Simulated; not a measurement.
Ba4Ti4SO11 and related structures: several calculations on one system

Part 1: Relaxation

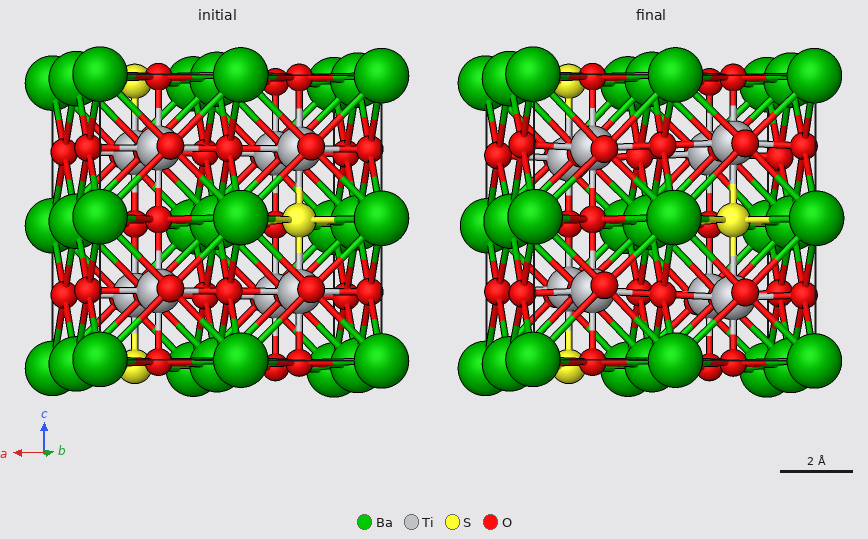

The structure of a defect cell of composition Ba4Ti4SO11 before (left) and after (right) a relaxation, at one scale.

The picture is a ball-and-stick view of the conventional cell (2 times the calculation's cell) (origin shifted), seen from a free direction. Lengths and directions refer to the drawn axes.

All numbers below come from DFT, PBE, plane-wave PAW, default files, scalar-relativistic. Set-up: plane-wave cutoff 420 eV; k-point mesh 3 × 3 × 3; occupations fermi dirac; smearing width 0.01 eV; no spin polarisation; atoms relaxed in a fixed cell; force threshold 0.03 eV/Å; at most 40 steps.

> What changed between the two?

Over 5 geometry steps the energy falls by 1.465 eV per cell of the calculation. Largest force component: 7.8 eV/Å at the start, 0.011 eV/Å at the end. The largest moves, 0.17 Å, are those of Ti atoms. By element the largest moves are Ti 0.17 Å, O 0.09 Å, Ba 0.04 Å. S stays in place. The cell doesn't change. Among the contacts that change: S–Ti 2.003 → 2.174 Å, O–Ti 2.003 → 1.832 Å, Ba–Ti 3.469 → 3.600 Å, Ba–Ti 3.469 → 3.342 Å. Among the angles between lasting bonds that change: O–Ti–O 180.0° → 174.8°, O–Ti–O 90.0° → 92.6°, O–Ti–O 90.0° → 87.4°.

Limits of the set-up: the periodic images lie only 6.9 Å apart, so the values are limited by the cell's size.

Part 2: Relaxation

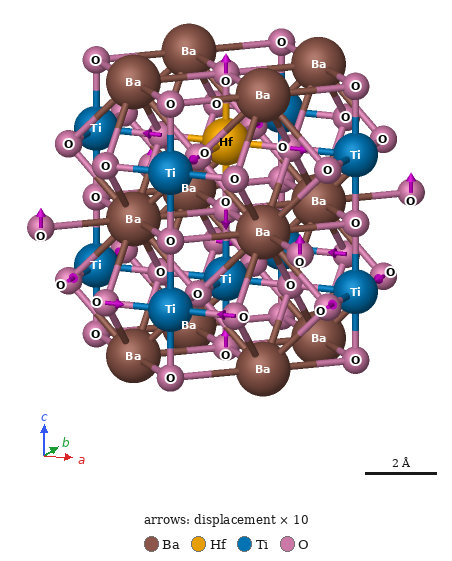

A relaxation of a defect cell of composition Ba₄HfTi₃O₁₂. The starting structure is drawn; purple arrows show the displacements, 10 times their true length.

A ball-and-stick model of the atoms within 5.8 Å of the atom that moves most (axes of the conventional cell (2 times the calculation's cell)), seen slightly off an axis. Lengths and directions refer to the drawn axes.

Level of theory: DFT, PBE, plane-wave PAW, default files, scalar-relativistic.

Input file:
```yaml
crystal:
  lattice:
    - [-4.006, 4.006, 4.006]
    - [4.006, -4.006, 4.006]
    - [4.006, 4.006, -4.006]
  atoms:
    - { symbol: Ba, position: [0.5, 0.5, 0.5] }
    - { symbol: Ba, position: [0.0, 0.0, 0.5] }
    - { symbol: Ba, position: [0.0, 0.5, 0.0] }
    - { symbol: Ba, position: [0.5, 0.0, 0.0] }
    - { symbol: Hf, position: [0.0, 0.0, 0.0] }
    - { symbol: Ti, position: [0.5, 0.5, 0.0] }
    - { symbol: Ti, position: [0.5, 0.0, 0.5] }
    - { symbol: Ti, position: [0.0, 0.5, 0.5] }
    - { symbol: O, position: [0.0, 0.25, 0.25] }
    - { symbol: O, position: [0.5, 0.75, 0.25] }
    - { symbol: O, position: [0.5, 0.25, 0.75] }
    - { symbol: O, position: [0.0, 0.75, 0.75] }
    - { symbol: O, position: [0.25, 0.0, 0.25] }
    - { symbol: O, position: [0.75, 0.5, 0.25] }
    - { symbol: O, position: [0.75, 0.0, 0.75] }
    - { symbol: O, position: [0.25, 0.5, 0.75] }
    - { symbol: O, position: [0.25, 0.25, 0.0] }
    - { symbol: O, position: [0.75, 0.75, 0.0] }
    - { symbol: O, position: [0.75, 0.25, 0.5] }
    - { symbol: O, position: [0.25, 0.75, 0.5] }
kpoints:
  mp_grid: { grid: [3, 3, 3] }
scf:
  occupations: { method: fermi_dirac, width: 0.01 }
hamiltonian:
  xc: pbe
  pseudopotentials: { kind: paw }
output:
  forces: true
  stress: true
  populations: true
  efg:
    quadrupole_moments_barn: { Ba: 0.236, Hf: 3.365, Ti: 0.247, O: -0.02558 }
    contact_densities: true
  write_density: true
  write_potential: true
  elf: true
  volumetric_format: npy
relax:
  f_tol: 0.03
  max_steps: 40
```

Command:
```bash
dft run input.yaml --threads 1 --pin off --max-ram 3072MiB --backend cpu --events-out ev --progress --plain --runs-dir out
```

**Atoms of which element are displaced furthest, and by how much?**

Oxygen: up to 0.059 Å, against 0.000 Å for hafnium.

**What did the optimiser do to the structure, and how much energy did it gain?**

The largest moves, 0.059 Å, are those of O9, O12, O13, O15, O17 and O18. O18 goes along −c. Hf and Ti and Ba stay in place. The lattice vectors keep their values. Near-neighbour distances that change, for instance: Hf5–O12 2.003 → 2.062 Å, Ti6–O17 2.003 → 1.944 Å. Among the angles between lasting bonds that change: Ba1–O18–Ba2 180.0° → 177.6°. After 2 accepted moves (3 points after the start) the energy has fallen by 0.401 eV per cell of the calculation. The largest force component goes from 2.3 to 0.0043 eV/Å. 1 step only repeated the SCF at the same geometry.

Limits of the set-up: the periodic images lie only 6.9 Å apart, so the values are limited by the cell's size.

Part 3: Defect

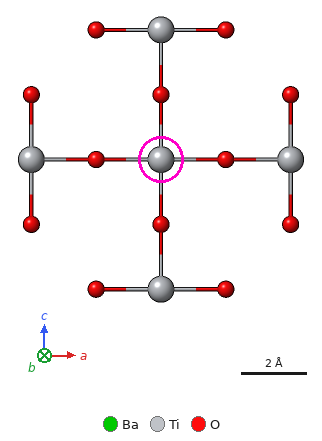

Perfect BaTiO₃. A ball-and-stick model of the atoms within 5.4 Å of one point, in a slice 3.4 Å thick across the line of sight, seen along the b axis.

Computed with DFT, PBE, plane-wave PAW, default files, scalar-relativistic. (plane-wave cutoff 420 eV; k-point mesh 3 × 3 × 3; occupations fermi dirac; smearing width 0.01 eV; no spin polarisation) The axes drawn are those of the host's conventional cell.

A titanium atom is replaced by hafnium at the ringed place, in charge state 0. The supercell has 20 sites, and the atoms are relaxed at the host's cell.

How do the neighbours respond?

In the host the Ti atom has 6 O at 2.00 Å; the Hf atom ends with 6 O at 2.06 Å. Of the host's atoms, an oxygen atom moves furthest from its site, by 0.06 Å. Relaxing the atoms from the host's sites lowers the energy by 0.40 eV.

The relaxed defect, seen from the same direction:

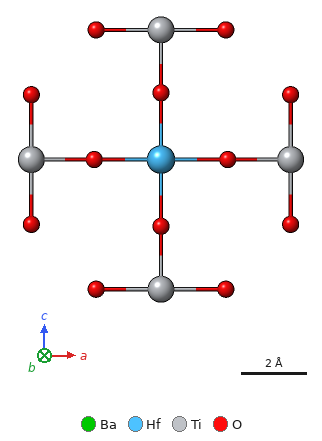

Limits of the set-up: the periodic images lie only 6.9 Å apart, so the values are limited by the cell's size.

Run times: of two timed runs behind this (inputs of 20 atoms), the shorter took 29 s of wall time and the longer 74 s, on one thread of Intel Xeon Platinum 8488C (Sapphire Rapids). The machines were shared with other jobs. The program was a development build.
